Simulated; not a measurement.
## Run report: SnO, geometry relaxation (part 3 of 3)

SnO (slab, 16 atoms in the cell); DFT r2SCAN, scalar-relativistic, plane waves, PAW, no spin polarisation; cutoff 500 eV, 9×6×1 k-mesh, Gaussian smearing of 0.05 eV. The structure derives from an entry of the Crystallography Open Database. It belongs to a series of runs on one base structure; here: (1 0 1) slab, atoms relaxed.

Geometry of the input (Å; fractional positions):
```
3.8080  0.0000  0.0000
0.0000  6.2327  0.0000
0.0000  0.0000  25.5512
O  0.0000  0.3733  0.2935
Sn 0.5000  0.2276  0.3210
Sn 0.0000  0.7056  0.3251
O  0.5000  0.5599  0.3525
O  0.0000  0.7466  0.4115
Sn 0.5000  0.6009  0.4389
Sn 0.0000  0.0789  0.4431
O  0.5000  0.9332  0.4705
O  0.0000  0.1199  0.5295
Sn 0.5000  0.9742  0.5569
Sn 0.0000  0.4522  0.5611
O  0.5000  0.3065  0.5885
O  0.0000  0.4932  0.6475
Sn 0.5000  0.3475  0.6749
Sn 0.0000  0.8255  0.6790
O  0.5000  0.6798  0.7065
```

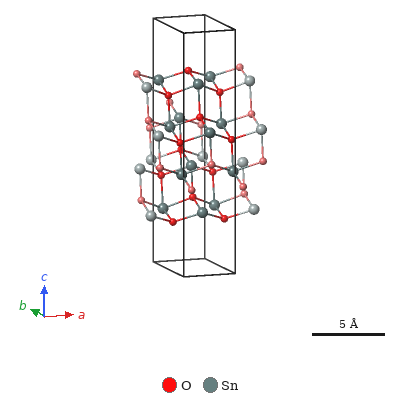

*The geometry at step 6 of the log (ball-and-stick view of the cell of the calculation, with the vacuum cut short, seen slightly off an axis; neighbours outside the cell are drawn fainter).*

### Summary

| quantity | value |
| --- | --- |
| outcome | converged |
| electrons treated | 160 |
| free energy | −52857.4883 eV |
| vacuum level above the Fermi level, top face | 4.07 eV |
| vacuum level above the Fermi level, bottom face | 4.07 eV |
| Fermi energy | 2.456 eV |
| gap on the k-point mesh | 0.75 eV |
| final volume | 606.44 Å³ |
| vacuum level above the Fermi level (upper face) | 4.07 eV |
| largest force (length of the vector) at the end | 0.018 eV/Å |
| hardware | 2 threads of Intel Xeon (Sapphire Rapids), 192 GiB of memory available, shared host |
| wall time | 16 min (CPU time 30 min) |
| peak memory | 3.1 GiB |

### Notes

The program warns: the exchange-correlation potential is rough where the density is thin.
